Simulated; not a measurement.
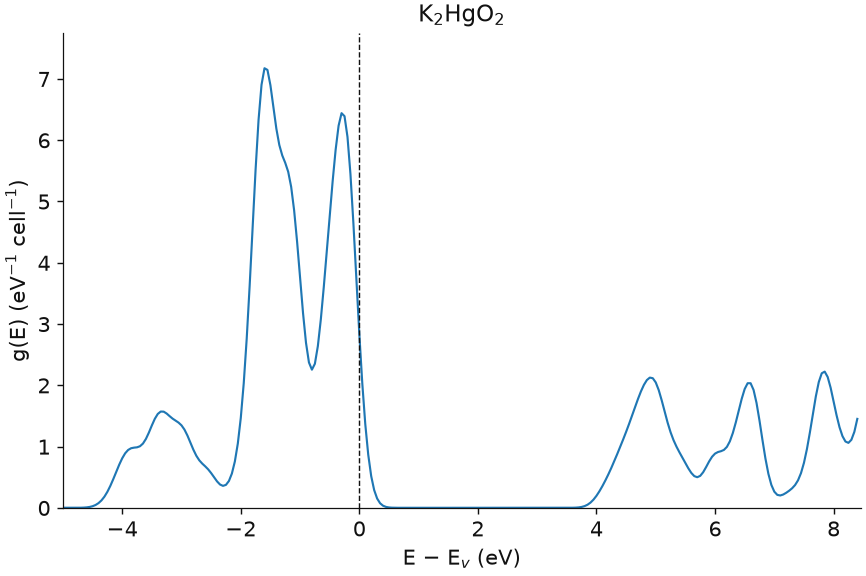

What does this figure show?

Density of states of K2HgO2, space group I4/mmm, 5 atoms in the cell. Level of theory: DFT, PBE0, plane waves, PAW, no spin polarisation, 6×6×6 k mesh, 420 eV cutoff. Energies are counted from the top of the valence band. The curve is built from the levels of the k mesh with Gaussians 0.4 eV wide, which also blur the band edges.

There is a gap; over the k points computed it is 4.16 eV (indirect; the smallest direct gap is 4.45 eV). The upper group of valence states starts about 4.3 eV under the valence-band top, with a gap beneath it; it holds about 12 electrons a cell.

The atoms aren't at rest in this cell (largest force 0.3 eV/Å), so the relaxed material can differ. Spin-orbit coupling is left out, which matters for Hg.
